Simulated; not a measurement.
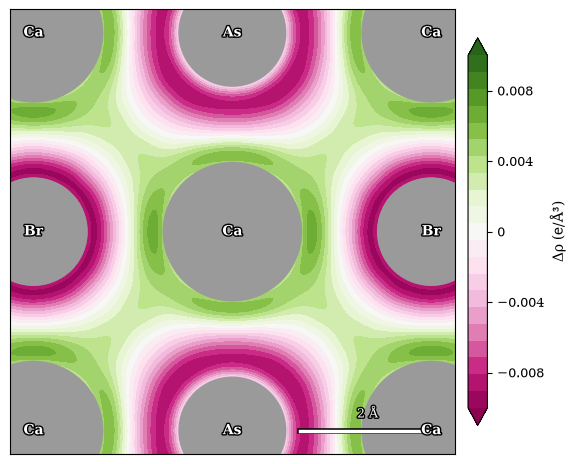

Ca3AsBr3: difference of two self-consistent densities at the same geometry, ρ(PBEsol) − ρ(r2SCAN), on the (001) plane of the conventional cell. Grey discs cover the cores, where the PAW densities can't be compared. Cores are masked to 1.0 Å (Ca), 0.8 Å (As) and 0.8 Å (Br).

Space group Pm-3m. The cell comes from a database of computed structures, not from a measurement.

Both runs: unnamed code, scalar-relativistic, plane waves and PAW, cutoffs of 420 and 500 eV, same k-points and PAW files (made with PBE).

```xyz
7
Lattice="5.9325 0.0000 0.0000 0.0000 5.9325 0.0000 0.0000 0.0000 5.9325" Properties=species:S:1:pos:R:3 pbc="T T T"
Ca    2.9662    0.0000    0.0000
Ca    0.0000    2.9662    0.0000
Ca    0.0000    0.0000    2.9662
As    0.0000    0.0000    0.0000
Br    0.0000    2.9662    2.9662
Br    2.9662    0.0000    2.9662
Br    2.9662    2.9662    0.0000
```

> How does the change of level move the electrons?

Against r2SCAN, and outside the masked cores, the largest gain lies at the edge of the masked core of Ca, and the largest loss, 0.009 e/Å³, lies 0.9 Å from a bromine nucleus.
- Bader charges are Ca +1.51, As −2.02 and Br −0.83 e with r2SCAN and Ca +1.44, As −1.89 and Br −0.81 e with PBEsol.
- At this volume the pressure is 0 GPa with r2SCAN and −1 GPa with PBEsol.
- The gap on the mesh is 2.02 eV with r2SCAN and 1.58 eV with PBEsol.

Run times: 31 s (PBEsol) and 39 s (base cell), on 2 threads of Arm Neoverse N1, on a shared host.
